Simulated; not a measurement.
Run report: TiO, geometry relaxation (part 1 of 2)

TiO (P-62m, 6 atoms in the cell), computed with DFT PBEsol, scalar-relativistic, plane waves, PAW, no spin polarisation.

The structure derives from a Materials Project entry. It belongs to a series of runs on one base structure; here: volume × 1.06, shape and atoms relaxed. Figures and captions count atoms from 1; the log counts them from 0 in places.

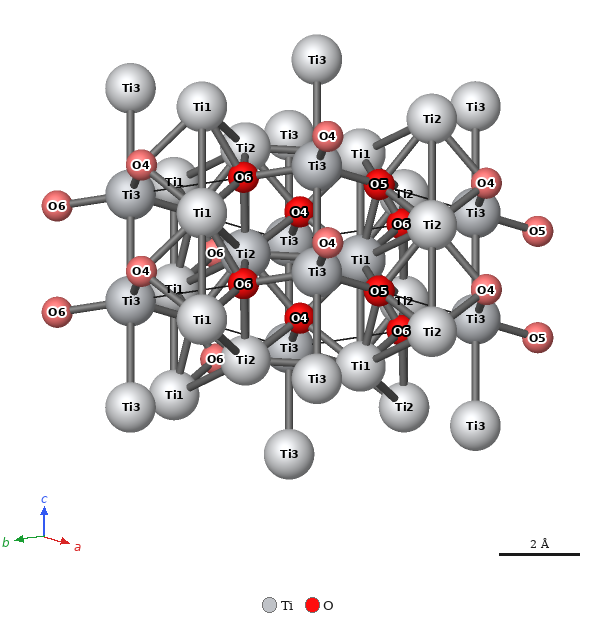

The starting structure (ball-and-stick view of the cell of the calculation, seen at an oblique angle; neighbours outside the cell are drawn fainter; atoms are numbered from 1 in the order of the input). An atom can appear more than once, as a periodic image.

### Key numbers

- outcome: converged
- space group (tolerance 0.01 Å): P-62m (189)
- electrons treated: 54
- free energy: −9112.6884 eV
- Fermi energy: 15.303 eV
- gap on the k-point mesh: none (metallic)
- pressure: −12.14 GPa
- final volume: 64.01 Å³
- largest force (length of the vector) at the end: 0.001 eV/Å
- final cell: a = 5.057 Å, b = 5.057 Å, c = 2.890 Å, α = 90.00°, β = 90.00°, γ = 120.00°
- hardware: 1 thread of Arm Neoverse V2, 24 GiB of memory available, shared host
- wall time: 94 s
- peak memory: 0.48 GiB

### Remarks

The cell is under a tension of 12.1 GPa at this level, so it is not at its volume of zero pressure.

### Input file
```yaml
crystal:
  lattice:
    - [5.0562627612, 0.0, 0.0]
    - [-2.5281313806, 4.3788519994, 0.0]
    - [0.0, 0.0, 2.8909327408]
  atoms:
    - { symbol: Ti, position: [0.6666666667, 0.3333333333, 0.5] }
    - { symbol: Ti, position: [0.3333333333, 0.6666666667, 0.5] }
    - { symbol: Ti, position: [0.0, 0.0, 0.0] }
    - { symbol: O, position: [0.6065419289, 0.6065419289, 0.0] }
    - { symbol: O, position: [0.3934580711, 0.0, 0.0] }
    - { symbol: O, position: [0.0, 0.3934580711, 0.0] }
basis:
  ecutwfc: 420
kpoints:
  mp_grid: { grid: [12, 12, 12] }
hamiltonian:
  xc: pbesol
scf:
  occupations: { method: gaussian, width: 0.1 }
output:
  forces: true
  stress: true
  eigenvalues: true
relax:
  adjacent_minimum: "off"
  f_tol: 0.01
  max_steps: 30
  cell: { stress_tol: 0.1, fix: [volume] }
```

Run as:
```bash
dft run input.yaml --threads 1 --pin off --max-ram 2560MiB --backend cpu --events-out ev --progress --plain --runs-dir out
```

### What the program printed
```
Engine: dft, aarch64-unknown-linux-gnu
Pseudopotentials: kind: paw
Pseudopotential: Ti, paw, valence charge 12, recommended cutoff 420 eV (normal), Ti.paw
Pseudopotential: O, paw, valence charge 6, recommended cutoff 420 eV (normal), O.paw
Functional definition: PBEsol
  exchange = pbesol_x
  correlation = pbesol_c
Crystal: 6 atoms, lattice volume = 64.007 Å³
Basis set: ecut = 420 eV, 1263 PW (Γ), exchange–correlation on 72×72×40 points (8 copies of the dense FFT grid, shifted against one another)
Bands: 33, of which v1, the nominal top of the filled ones, is band 27 counted from 1 (26 counted from 0)
Symmetry: 12 space group operations
Space group: P-62m (ITA 189), of the structure as read, at distance tolerance 4.0e-5 Å
k-points: 133 of 1728 (time reversal used)
Non-local potential: Ti, projectors of the file, l = 0: 3, l = 1: 2, l = 2: 3, l = 3: 1
Non-local potential: O, projectors of the file, l = 0: 2, l = 1: 2, l = 2: 1
PAW form: soft (Blöchl's): semilocal exchange-correlation on the pseudo side does not see the compensation charge
PAW frozen core: Ti, regenerated for the run's functional, and the local potential with it (the file was generated under x = pbe(κ = 0.804, μ = 0.2195149727645171), c = pbe(β = 0.06672455060314922))
PAW frozen core: O, regenerated for the run's functional, and the local potential with it (the file was generated under x = pbe(κ = 0.804, μ = 0.2195149727645171), c = pbe(β = 0.06672455060314922))
PAW one-centre angular grid: Ti, 590 points (default); XC on 64 Gauss nodes
PAW one-centre angular grid: O, 110 points (default); XC on 64 Gauss nodes
Initial density: superposition of atomic densities (neutral atoms: chi_scale 0, normalization atom), corrected by the library's trained network
Initial wavefunctions: pseudopotential atomic-orbital guess
Functional: x = pbesol(κ = 0.804, μ = 0.12345679012345678), c = pbesol(β = 0.046)
SCF iter   1: F=—  HF=-9112.712742 eV  |F-HF|=—  |Δ(HF+E_count)|=         —  Δρ=1.43e-2  dr2=9.14e-2  ethr=1.77e-3  ⟨swp⟩=4.4  Hψ=16946  notcnv=0
preconditioner: auto → Kerker (q_TF=auto, 2.652 Å⁻¹)  [metal: Δε(μ)=0.008 eV  Ē_g=9.644 eV  σ=0.100 eV  W_gap=0.05  n_scr=26 (ndim 8)  ℏωp=25.4 eV  f_vac=0.000  D(μ)=0.72/eV (n_scr^D=0)]
SCF iter   2: F=—  HF=-9112.690948 eV  |F-HF|=—  |Δ(HF+E_count)|=   2.18e-2  Δρ=5.55e-3  dr2=1.65e-2  ethr=1.69e-4  ⟨swp⟩=2.0  Hψ=7655  notcnv=0  defer=148
SCF iter   3: F=—  HF=-9112.688049 eV  |F-HF|=—  |Δ(HF+E_count)|=   2.90e-3  Δρ=1.79e-3  dr2=2.11e-3  ethr=3.05e-5  ⟨swp⟩=2.3  Hψ=6412  notcnv=0  defer=148
SCF iter   4: F=—  HF=-9112.687721 eV  |F-HF|=—  |Δ(HF+E_count)|=   3.28e-4  Δρ=4.93e-4  dr2=1.72e-4  ethr=3.91e-6  ⟨swp⟩=2.5  Hψ=6199  notcnv=0  defer=148
SCF iter   5: F=—  HF=-9112.687683 eV  |F-HF|=—  |Δ(HF+E_count)|=   3.77e-5  Δρ=1.54e-4  dr2=1.44e-5  ethr=3.18e-7  ⟨swp⟩=2.5  Hψ=7035  notcnv=0  defer=148
SCF iter   6: F=—  HF=-9112.687593 eV  |F-HF|=—  |Δ(HF+E_count)|=   9.07e-5  Δρ=3.14e-5  dr2=7.10e-7  ethr=2.66e-8  ⟨swp⟩=2.2  Hψ=6346  notcnv=0  defer=148
SCF iter   7: F=-9112.687593 eV  HF=-9112.687593 eV  |F-HF|=2.63e-8  |Δ(HF+E_count)|=   7.51e-8  Δρ=7.83e-6  dr2=5.30e-8  ethr=1.85e-10  ⟨swp⟩=8.7  Hψ=17412  notcnv=0
SCF 1 converged in 7 iterations: F = -9112.687593 eV  dr2 = 5.30e-8
  greatest PAW one-centre occupation: 0.999 electrons in one spin orbital (limit 2), on the Ti atom at site 2 (counted from 0), in its partial waves of l = 0
relax step   1: F+E_penalty+E_count = -9112.68759267 eV  Δ(F+E_penalty+E_count) = +0.000e0 eV  max|allowed force component| = 8.164e-2 eV/Å  Δτ_max = 0.0000 Å  P = -12.277 GPa  Ω = 64.007 Å³  fix = [volume]  reactions: volume -12.277 GPa  (7 SCF iters, dr2 threshold 1.00e-7 eV, accepted)
Initial density: handed on by an earlier stage of this run
Initial wavefunctions: those handed on with the density
iter 1 solved again at ethr=4.69e-7 eV; its pass at ethr=3.10e-3 eV (dr2=2.53e-4 eV) is discarded
SCF iter   1: F=—  HF=-9112.688249 eV  |F-HF|=—  |Δ(HF+E_count)|=         —  Δρ=5.69e-4  dr2=2.56e-4  ethr=4.69e-7  ⟨swp⟩=2.7  Hψ=23424  notcnv=0
preconditioner: auto → Kerker (q_TF=auto, 2.652 Å⁻¹)  [metal: Δε(μ)=0.018 eV  Ē_g=9.652 eV  σ=0.100 eV  W_gap=0.10  n_scr=26 (ndim 8)  ℏωp=25.4 eV  f_vac=0.000  D(μ)=0.73/eV (n_scr^D=6)]
SCF iter   2: F=—  HF=-9112.688133 eV  |F-HF|=—  |Δ(HF+E_count)|=   1.17e-4  Δρ=2.45e-4  dr2=4.39e-5  ethr=4.69e-7  ⟨swp⟩=1.9  Hψ=4619  notcnv=0
SCF iter   3: F=—  HF=-9112.688127 eV  |F-HF|=—  |Δ(HF+E_count)|=   5.17e-6  Δρ=7.77e-5  dr2=4.06e-6  ethr=8.14e-8  ⟨swp⟩=2.0  Hψ=4733  notcnv=0
SCF iter   4: F=—  HF=-9112.688127 eV  |F-HF|=—  |Δ(HF+E_count)|=   6.91e-7  Δρ=2.69e-5  dr2=5.32e-7  ethr=7.52e-9  ⟨swp⟩=2.0  Hψ=5956  notcnv=0
iter 5 did not close the SCF: its close was put off for the readings that it lacked (scf_convergence_deferred on its scf_iter line)
SCF iter   5: F=-9112.688127 eV  HF=-9112.688127 eV  |F-HF|=2.56e-8  |Δ(HF+E_count)|=   1.18e-7  Δρ=8.86e-6  dr2=4.78e-8  ethr=9.85e-10  ⟨swp⟩=2.0  Hψ=5888  notcnv=0
SCF iter   6: F=-9112.688127 eV  HF=-9112.688127 eV  |F-HF|=2.10e-9  |Δ(HF+E_count)|=   8.49e-9  Δρ=1.99e-6  dr2=3.23e-9  ethr=8.86e-11  ⟨swp⟩=2.2  Hψ=13928  notcnv=0
SCF 2 converged in 6 iterations: F = -9112.688127 eV  dr2 = 3.23e-9
relax step   2: F+E_penalty+E_count = -9112.68812659 eV  Δ(F+E_penalty+E_count) = -5.339e-4 eV  max|allowed force component| = 3.759e-2 eV/Å  Δτ_max = 0.0038 Å  P = -12.201 GPa  Ω = 64.007 Å³  energy of the carried Pulay correction = -4.008e-17 eV  fix = [volume]  reactions: volume -12.201 GPa  (6 SCF iters, dr2 threshold 4.17e-7 eV, accepted)
iter 1 solved again at ethr=1.10e-6 eV; its pass at ethr=3.10e-3 eV (dr2=5.93e-4 eV) is discarded
SCF iter   1: F=—  HF=-9112.688503 eV  |F-HF|=—  |Δ(HF+E_count)|=         —  Δρ=7.06e-4  dr2=6.07e-4  ethr=1.10e-6  ⟨swp⟩=2.9  Hψ=22122  notcnv=0
preconditioner: auto → Kerker (q_TF=auto, 2.652 Å⁻¹)  [metal: Δε(μ)=0.011 eV  Ē_g=9.654 eV  σ=0.100 eV  W_gap=0.06  n_scr=26 (ndim 8)  ℏωp=25.4 eV  f_vac=0.000  D(μ)=0.75/eV (n_scr^D=6)]
SCF iter   2: F=—  HF=-9112.688457 eV  |F-HF|=—  |Δ(HF+E_count)|=   4.62e-5  Δρ=2.70e-4  dr2=8.50e-5  ethr=1.10e-6  ⟨swp⟩=1.7  Hψ=4566  notcnv=0
SCF iter   3: F=—  HF=-9112.688360 eV  |F-HF|=—  |Δ(HF+E_count)|=   9.71e-5  Δρ=6.36e-5  dr2=3.01e-6  ethr=1.57e-7  ⟨swp⟩=1.8  Hψ=4615  notcnv=0
iter 4 did not close the SCF: its close was put off for the readings that it lacked (scf_convergence_deferred on its scf_iter line)
SCF iter   4: F=-9112.688359 eV  HF=-9112.688359 eV  |F-HF|=1.80e-7  |Δ(HF+E_count)|=   5.55e-7  Δρ=1.82e-5  dr2=2.39e-7  ethr=5.57e-9  ⟨swp⟩=2.0  Hψ=5135  notcnv=0
iter 5 did not close the SCF: its close was put off for the readings that it lacked (scf_convergence_deferred on its scf_iter line)
SCF iter   5: F=-9112.688359 eV  HF=-9112.688359 eV  |F-HF|=2.70e-8  |Δ(HF+E_count)|=   3.17e-8  Δρ=8.44e-6  dr2=3.36e-8  ethr=4.43e-10  ⟨swp⟩=2.0  Hψ=5957  notcnv=0
SCF iter   6: F=-9112.688359 eV  HF=-9112.688359 eV  |F-HF|=1.56e-9  |Δ(HF+E_count)|=   6.98e-9  Δρ=1.86e-6  dr2=2.59e-9  ethr=6.23e-11  ⟨swp⟩=2.3  Hψ=13853  notcnv=0
the search or the solves at the SCF's close seem to have found levels that the self-consistency loop had missed (the run counts 1). By its estimate they hold under 1e-12 electrons; where the run keeps them, the occupations were computed again with them
SCF 3 converged in 6 iterations: F = -9112.688359 eV  dr2 = 2.59e-9
relax step   3: F+E_penalty+E_count = -9112.68835923 eV  Δ(F+E_penalty+E_count) = -2.326e-4 eV  max|allowed force component| = 1.388e-3 eV/Å  Δτ_max = 0.0026 Å  P = -12.137 GPa  Ω = 64.007 Å³  energy of the carried Pulay correction = +2.405e-16 eV  fix = [volume]  reactions: volume -12.137 GPa  (6 SCF iters, dr2 threshold 2.56e-7 eV, accepted)
Initial wavefunctions: pseudopotential atomic-orbital guess (no wavefunctions were taken with the density)
iter 1 solved again at ethr=1.59e-8 eV; its pass at ethr=3.10e-3 eV (dr2=8.59e-6 eV) is discarded
SCF iter   1: F=—  HF=-9112.688441 eV  |F-HF|=—  |Δ(HF+E_count)|=         —  Δρ=3.00e-6  dr2=3.71e-9  ethr=1.59e-8  ⟨swp⟩=4.2  Hψ=28853  notcnv=0
preconditioner: auto → Kerker (q_TF=auto, 2.652 Å⁻¹)  [metal: Δε(μ)=0.013 eV  Ē_g=9.655 eV  σ=0.100 eV  W_gap=0.07  n_scr=26 (ndim 8)  ℏωp=25.4 eV  f_vac=0.000  D(μ)=0.74/eV (n_scr^D=6)]
SCF iter   2: F=—  HF=-9112.688356 eV  |F-HF|=—  |Δ(HF+E_count)|=   8.47e-5  Δρ=1.28e-6  dr2=6.64e-10  ethr=6.88e-12  ⟨swp⟩=3.0  Hψ=8868  notcnv=0
iter 3 did not close the SCF: its close was put off for the readings that it lacked (scf_convergence_deferred on its scf_iter line)
SCF iter   3: F=-9112.688356 eV  HF=-9112.688356 eV  |F-HF|=2.91e-11  |Δ(HF+E_count)|=  1.89e-10  Δρ=5.31e-7  dr2=1.45e-10  ethr=1.23e-12  ⟨swp⟩=2.0  Hψ=5688  notcnv=0
iter 4 did not close the SCF: its close was put off for the readings that it lacked (scf_convergence_deferred on its scf_iter line)
SCF iter   4: F=-9112.688356 eV  HF=-9112.688356 eV  |F-HF|=7.28e-12  |Δ(HF+E_count)|=  2.00e-11  Δρ=1.79e-7  dr2=2.17e-11  ethr=1.00e-12  ⟨swp⟩=1.0  Hψ=4389  notcnv=0
iter 5 did not close the SCF: its close was put off for the readings that it lacked (scf_convergence_deferred on its scf_iter line)
SCF iter   5: F=-9112.688356 eV  HF=-9112.688356 eV  |F-HF|=0.00e0  |Δ(HF+E_count)|=  1.82e-12  Δρ=4.01e-8  dr2=7.93e-13  ethr=1.00e-12  ⟨swp⟩=1.0  Hψ=4389  notcnv=0
iter 6 did not close the SCF: its close was put off for the readings that it lacked (scf_convergence_deferred on its scf_iter line)
SCF iter   6: F=-9112.688356 eV  HF=-9112.688356 eV  |F-HF|=1.82e-12  |Δ(HF+E_count)|=  1.82e-12  Δρ=8.45e-9  dr2=4.40e-14  ethr=1.00e-12  ⟨swp⟩=1.0  Hψ=4389  notcnv=0
SCF iter   7: F=-9112.688356 eV  HF=-9112.688356 eV  |F-HF|=3.64e-12  |Δ(HF+E_count)|=  3.64e-12  Δρ=3.29e-9  dr2=6.87e-15  ethr=1.00e-12  ⟨swp⟩=1.1  Hψ=9317  notcnv=0
SCF 4 converged in 7 iterations: F = -9112.688356 eV  dr2 = 6.87e-15
relax step   4: F+E_penalty+E_count = -9112.68835600 eV  Δ(F+E_penalty+E_count) = +3.225e-6 eV  max|allowed force component| = 1.409e-3 eV/Å  Δτ_max = 0.0000 Å  P = -12.137 GPa  Ω = 64.007 Å³  fix = [volume]  reactions: volume -12.137 GPa  stress off target by 2.55e-2 GPa on what of the cell is left free  SCF on the basis re-selected at this cell (its energy is not comparable with the rows above)  (7 SCF iters)
```
